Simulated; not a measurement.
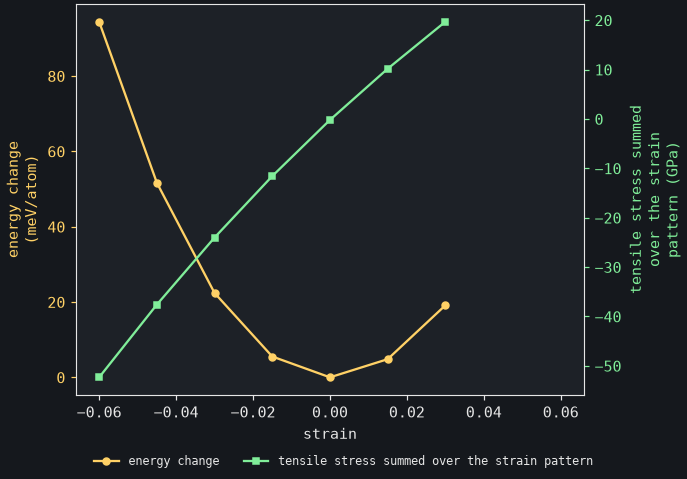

The figure shows the energy change and tensile stress summed over the strain pattern against strain for MoN, space group P-6m2 (No. 187).

Structure:
```
CELL_PARAMETERS angstrom
2.87307 0.00000 0.00000
-1.43654 2.48815 0.00000
0.00000 0.00000 2.84808
ATOMIC_POSITIONS crystal
Mo 0.00000 0.00000 0.00000
N 0.66667 0.33333 0.50000
```

How it was computed, with an electronic-structure code: homogeneous strain of a crystal along one Voigt pattern with engineering shear, fractional coordinates fixed, by plane-wave density functional theory with PAW datasets, free energies less that of the undisturbed cell; scalar-relativistic. Level: PBE, no spin polarisation.

- wave cutoff: 420 eV
- k mesh: 24×24×22
- occupations: Gaussian
- smearing width: 0.15 eV
- k shift: (0, 0, 0) (mesh steps)
- start: relaxed
- strain pattern: (0, 0, 1, 0, 0, 0) (xx yy zz yz xz xy with engineering shear)

The points at strain 0.0450, 0.0525 and 0.0600 are left out of the plot. What values does the calculation give there?

```
strain  energy change (meV/atom)  tensile stress summed over the strain pattern (GPa)
0.0450                     42.07                                                 28.3
0.0525                     56.53                                                 32.3
0.0600                     72.84                                                 36.1
```

Limits of the calculation: no spin polarisation, a magnetic state may lie lower.

Time and hardware: 10 of the runs behind this (PBE single point; inputs of 2 atoms) took 19 to 26 s of wall time each (median 19 s), on one thread of Arm Neoverse V1. Launch command: `dft run input.yaml --threads 1 --pin off --max-ram 2560MiB --backend cpu --events-out ev --progress --plain --runs-dir out`. The hosts were shared with other jobs. The program was a development build.
